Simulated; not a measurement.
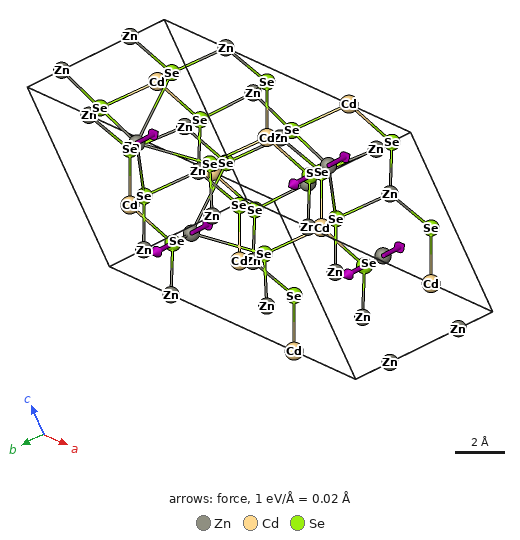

Starting geometry of a defect cell of composition Zn5Cd2Se8 (started half-way along a vacancy jump, in the symmetry of that start) with the computed forces as purple arrows. Style: ball-and-stick. Shown: the conventional cell (2 times the calculation's cell) (origin shifted), from a free direction. Lengths and directions refer to the drawn axes.

Level of theory: DFT PBEsol, scalar-relativistic, plane waves, PAW.

Input
```yaml
crystal:
  lattice:
    - [-5.7452609759, 5.7452609759, 0.0]
    - [0.0, 5.7452609759, -5.7452609759]
    - [-5.7452609759, 0.0, -5.7452609759]
  atoms:
    - { symbol: Zn, position: [0.0, 0.5, 0.0] }
    - { symbol: Zn, position: [-0.25, 0.75, 0.5] }
    - { symbol: Zn, position: [0.5, 0.0, 0.0] }
    - { symbol: Zn, position: [0.0, 0.0, 0.5] }
    - { symbol: Zn, position: [0.5, 0.5, 0.0] }
    - { symbol: Cd, position: [0.0, 0.0, 0.0] }
    - { symbol: Cd, position: [0.5, 0.5, 0.5] }
    - { symbol: Se, position: [0.6306426918, 0.1080719247, 0.6306426918] }
    - { symbol: Se, position: [0.1306426918, 0.6080719247, 0.1306426918] }
    - { symbol: Se, position: [0.6306426918, 0.6306426918, 0.6306426918] }
    - { symbol: Se, position: [0.1306426918, 0.1306426918, 0.1306426918] }
    - { symbol: Se, position: [0.1080719247, 0.6306426918, 0.6306426918] }
    - { symbol: Se, position: [0.6080719247, 0.1306426918, 0.1306426918] }
    - { symbol: Se, position: [0.6306426918, 0.6306426918, 0.1080719247] }
    - { symbol: Se, position: [0.1306426918, 0.1306426918, 0.6080719247] }
basis:
  ecutwfc: 420
kpoints:
  mp_grid: { grid: [4, 4, 4] }
hamiltonian:
  xc: pbesol
scf:
  occupations: { method: gaussian, width: 0.05 }
output:
  forces: true
  stress: true
  eigenvalues: true
  write_density: true
  write_potential: true
  elf: true
  volumetric_format: npy
relax:
  adjacent_minimum: "off"
  f_tol: 0.02
  max_steps: 60
  escape_saddle: false
```

Run as
```bash
dft run input.yaml --threads 4 --pin off --max-ram 9216MiB --backend cpu --events-out ev --progress --plain --runs-dir out
```

**Is this structure relaxed? If not, where do the atoms go?**

It isn't relaxed: the largest force vector, on Zn atoms, is 81.03 eV/Å. The final displacements follow the starting forces only in part (cosine between the two patterns 0.47). Zn2 moves most: 0.72 Å along [1 0 −1]. Largest moves by element: Zn 0.72 Å, Se 0.51 Å, Cd 0.43 Å. The cell stays as it was. Near-neighbour distances that change, for instance: Zn2–Se10 1.375 → 2.330 Å, Zn2–Se12 3.126 → 2.475 Å, Zn2–Se13 3.243 → 3.350 Å, Cd6–Se11 2.600 → 2.700 Å. Among the angles between lasting bonds that change: Zn2–Se10–Zn5 131.6° → 105.3°, Se8–Zn4–Se12 104.5° → 89.5°, Se8–Cd7–Se10 109.5° → 96.0°. After 11 accepted moves (12 points after the start) the energy has fallen by 20.594 eV per cell of the calculation. Largest force component: 81 eV/Å at the start, 0.0068 eV/Å at the end. The line search rejected the trial step at point 10 of the run, counted from 0. The forces were under the threshold at step 8 (counted from 0), but the run went on from there.

Limits of the set-up: the periodic images lie only 8.1 Å apart, so the values are limited by the cell's size.

Time and hardware: the PBEsol relaxation behind this (15 atoms in its input) needed 2.8 min of wall time on 4 threads of AMD EPYC 9R45 (Zen 5), with a peak memory of 2 GiB. The host was shared with other jobs. The program was a development build.
